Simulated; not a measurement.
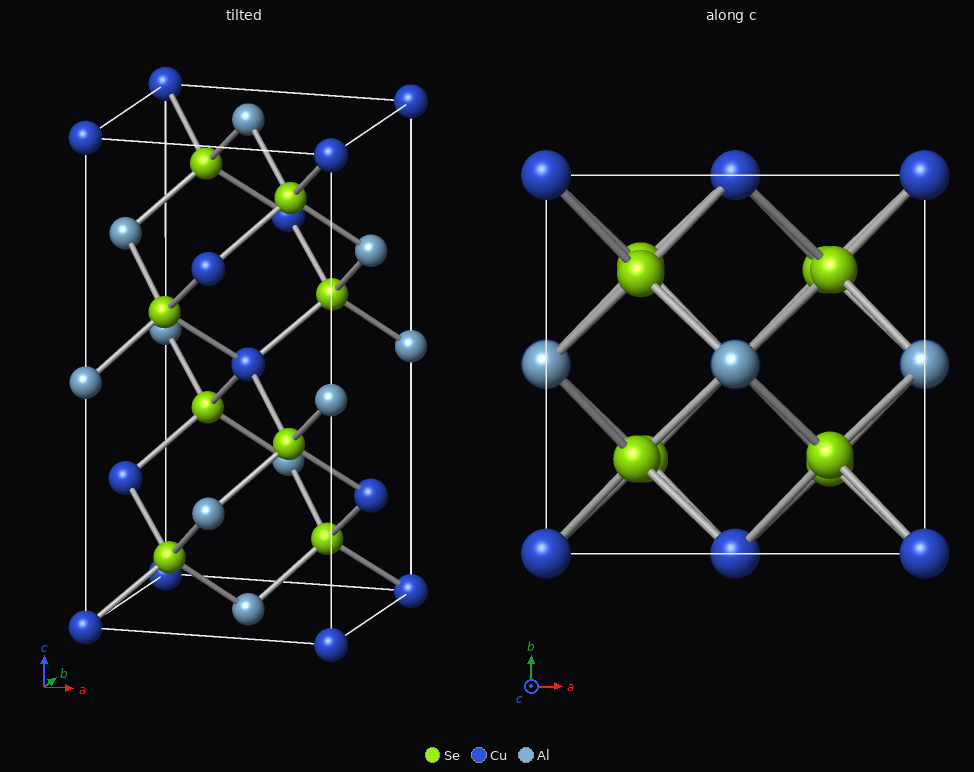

Structure drawing (ball-and-stick), viewed slightly off an axis and along the c axis. The edges of the conventional unit cell are marked.

Question: What is the formula unit?

Answer: AlCuSe2. The cell holds 4 Al, 4 Cu, 8 Se, counting shared atoms by their share.

Question: Lattice type?

Answer: Body-centred tetragonal.

Question: Name the space group.

Answer: I-42d (No. 122), with Se on 8d, Cu on 4a and Al on 4b.

Question: Identify the structure type.

Answer: Chalcopyrite.

Question: What is the coordination of Cu?

Answer: Four Se in a tetrahedral arrangement.

Question: What is the topology of the bonding, in broad terms?

Answer: The bonds build a three-dimensional framework.

It goes back to a structure as deposited in the Crystallography Open Database. Earlier steps of the study may have refined or changed the cell and positions. The program was used for an electronic-structure calculation on it.

The run behind this (8 atoms in its input) needed 35 s of wall time on 2 threads (processor not recorded). The program was a development build.
